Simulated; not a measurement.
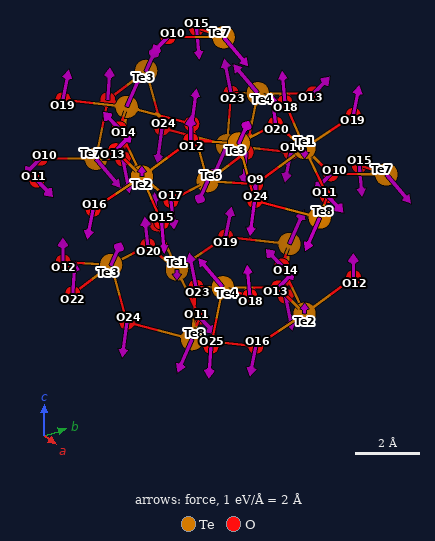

Starting geometry of a crystal of Te4O9 (built on the database_148 type) (coarse preliminary run) with the computed forces as purple arrows. The picture is a ball-and-stick view of the atoms within 5.8 Å of the atom that moves most (axes of the conventional cell (3 times the calculation's cell)), seen slightly off an axis. Lengths and directions refer to the drawn axes.

Case: structure listed in a database for this formula (R-3, No. 148).

Level of theory: DFT PBE, scalar-relativistic, plane waves, PAW.

Input
```yaml
crystal:
  lattice:
    - [4.6716190423, 2.6971605116, 4.9186833371]
    - [-4.6716190423, 2.6971605116, 4.9186833371]
    - [0.0, -5.3943210233, 4.9186833371]
  atoms:
    - { symbol: Te, position: [0.18295839, 0.18295839, 0.18295839] }
    - { symbol: Te, position: [0.81704161, 0.81704161, 0.81704161] }
    - { symbol: Te, position: [0.29346559, 0.84274868, 0.60038979] }
    - { symbol: Te, position: [0.84274868, 0.60038979, 0.29346559] }
    - { symbol: Te, position: [0.60038979, 0.29346559, 0.84274868] }
    - { symbol: Te, position: [0.70653441, 0.15725132, 0.39961021] }
    - { symbol: Te, position: [0.15725132, 0.39961021, 0.70653441] }
    - { symbol: Te, position: [0.39961021, 0.70653441, 0.15725132] }
    - { symbol: O, position: [0.95513515, 0.07072341, 0.28077641] }
    - { symbol: O, position: [0.07072341, 0.28077641, 0.95513515] }
    - { symbol: O, position: [0.28077641, 0.95513515, 0.07072341] }
    - { symbol: O, position: [0.04486485, 0.92927659, 0.71922359] }
    - { symbol: O, position: [0.92927659, 0.71922359, 0.04486485] }
    - { symbol: O, position: [0.71922359, 0.04486485, 0.92927659] }
    - { symbol: O, position: [0.91555525, 0.58623619, 0.72370816] }
    - { symbol: O, position: [0.58623619, 0.72370816, 0.91555525] }
    - { symbol: O, position: [0.72370816, 0.91555525, 0.58623619] }
    - { symbol: O, position: [0.08444475, 0.41376381, 0.27629184] }
    - { symbol: O, position: [0.41376381, 0.27629184, 0.08444475] }
    - { symbol: O, position: [0.27629184, 0.08444475, 0.41376381] }
    - { symbol: O, position: [0.77300113, 0.28587071, 0.5762356] }
    - { symbol: O, position: [0.28587071, 0.5762356, 0.77300113] }
    - { symbol: O, position: [0.5762356, 0.77300113, 0.28587071] }
    - { symbol: O, position: [0.22699887, 0.71412929, 0.4237644] }
    - { symbol: O, position: [0.71412929, 0.4237644, 0.22699887] }
    - { symbol: O, position: [0.4237644, 0.22699887, 0.71412929] }
basis:
  ecutwfc: 420
kpoints:
  mp_grid: { grid: [3, 3, 3] }
hamiltonian:
  xc: pbe
scf:
  occupations: { method: gaussian, width: 0.1 }
  lower_state_search: "off"
output:
  forces: true
  stress: true
  eigenvalues: true
relax:
  adjacent_minimum: "off"
  f_tol: 0.04
  max_steps: 70
  cell: { stress_tol: 0.4 }
```

Command:
```bash
dft run input.yaml --threads 4 --pin off --max-ram 10240MiB --backend cpu --events-out ev --progress --plain --runs-dir out
```

### What follows when this structure is relaxed?

It isn't relaxed: the largest force vector, on Te atoms, is 0.63 eV/Å. Measured relative to the changing cell, the final displacements run against the starting forces (cosine between the two patterns −0.53). The largest moves relative to the cell, 0.065 Å, are those of Te3, Te4, Te5, Te6, Te7 and Te8. Te6 goes along [1 0 2]. By element the largest moves are Te 0.065 Å, O 0.036 Å. Cell: a = b 9.343 → 9.503 Å (+1.7 %), c 14.756 → 15.388 Å (+4.3 %). Volume +7.9 %. Some distances before and after: Te1–O10 1.949 → 1.991 Å, Te1–O18 1.903 → 1.937 Å, Te3–O20 2.024 → 2.055 Å, Te3–O22 2.122 → 2.151 Å. Bond angles that change, for instance: O16–Te8–O24 171.6° → 174.8°. The space group stays R-3 (No. 148). Over 4 accepted moves (7 points after the start) the energy falls by 0.494 eV per cell of the calculation. Largest force component: 0.58 eV/Å at the start, 0.01 eV/Å at the end. Pressure: 7.09 GPa at the start and 0.20 GPa at the end. The line search rejected the trial step at point 3 of the run, counted from 0. The SCF was repeated twice at an unchanged geometry on a basis and grid sized afresh for the cell, which shifted the energy by 0.117 eV per cell of the calculation at most.

The PBE cell relaxation behind this (26 atoms in its input) took 19 s of wall time on 4 threads of AMD EPYC 9B45 (Zen 5), with a peak memory of 1.5 GiB. The host was shared with other jobs. The program was a development build.
